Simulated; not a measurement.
Here is a crystal structure:

```
Se Mo
1.0
     3.27206    0.00000    0.00000
    -1.63603    2.83369    0.00000
     0.00000    0.00000   24.89098
Se Mo
4 2
Direct
  0.33333 0.66667 0.30131
  0.33333 0.66667 0.43493
  0.00000 0.00000 0.56507
  0.00000 0.00000 0.69869
  0.00000 0.00000 0.36810
  0.66667 0.33333 0.63186
```

> Work out the structure from the coordinates.

Chemical formula MoSe2. The cell has 6 atoms, namely 2 Mo, 4 Se. The polyhedra are MoSe6 trigonal prisms; they share edges. Each Se has three Mo in a trigonal pyramidal arrangement at 2.52 Å. Each Mo has six Se in a trigonal prismatic arrangement at 2.52 Å. Not all metal-metal contacts are counted. The bonds build MoSe2 layers parallel to (001).

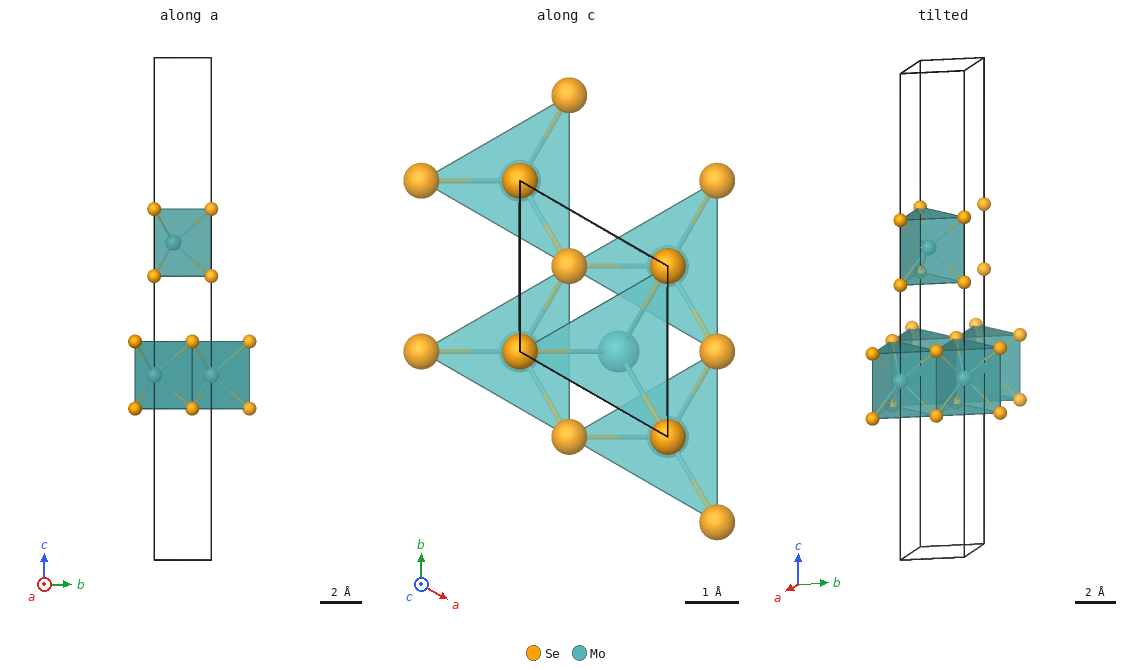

This polyhedral model is shown along the a axis, along the c axis and slightly off an axis. Lines trace the edges of the simulation cell. A few atoms beyond the faces are included. Colours: molybdenum teal, selenium orange.

Origin of the cell: a structure as deposited in the Crystallography Open Database, from which, or from its relaxed cell, a slab was cut. Earlier steps of the study may have refined or changed the cell and positions. It was set up as input for a calculation with the program.

The PBEsol single point behind this (6 atoms in its input) lasted 0.02 s of wall time on one thread of Arm Neoverse V2. Command: `dft run input.yaml --threads 1 --pin off --max-ram 2560MiB --backend cpu --events-out ev --progress --plain --runs-dir out`. The host was shared, and the program was a development build.
